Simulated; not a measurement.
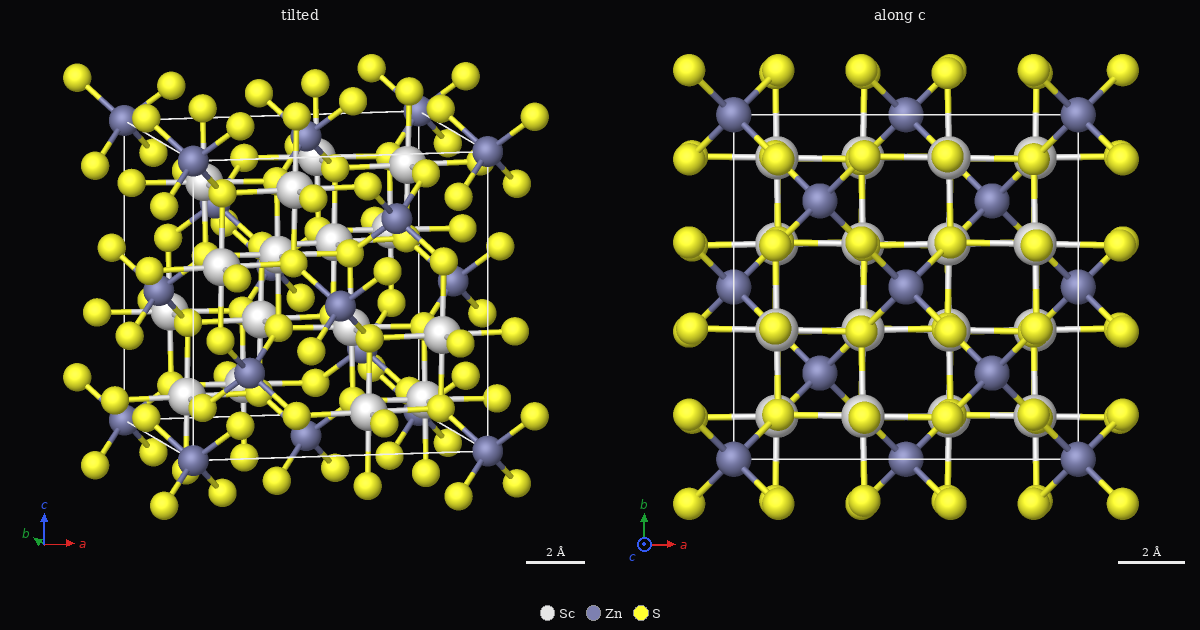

Structure drawing (ball-and-stick), viewed slightly off an axis and along the c axis. The frame is the conventional unit cell; atoms at its boundary are shown with their periodic copies. Some neighbours outside the box are added.

Lattice parameters: a = 10.50 Å, b = 10.50 Å, c = 10.50 Å, α = 90.00°, β = 90.00°, γ = 90.00°.

Sticks mark S–Sc up to 3.25 Å, S–Zn up to 2.95 Å (cut-off distances).

The composition is Sc2ZnS4.

Identify the Bravais lattice.

Face-centred cubic.

Determine the space group.

Fd-3m (No. 227), with Sc on 16d, Zn on 8a and S on 32e.

Structure type?

Spinel.

What is Zn bonded to?

Four S in a tetrahedral arrangement at about 2.4 Å.

What lies around Sc?

Six S in an octahedral arrangement at about 2.6 Å.

Is the bonded network molecular, chain-like, layered or three-dimensional?

The bonds build a three-dimensional framework.

The cell started as a structure listed in the Materials Project. Earlier steps of the study may have refined or changed the cell and positions. A calculation with the program used it as input.

The run behind this (14 atoms in its input) took 13 s of wall time on one thread of Intel Xeon Platinum 8488C (Sapphire Rapids), with a peak memory of 0.67 GiB. The host was shared, so the time is rough. The program was a development build.
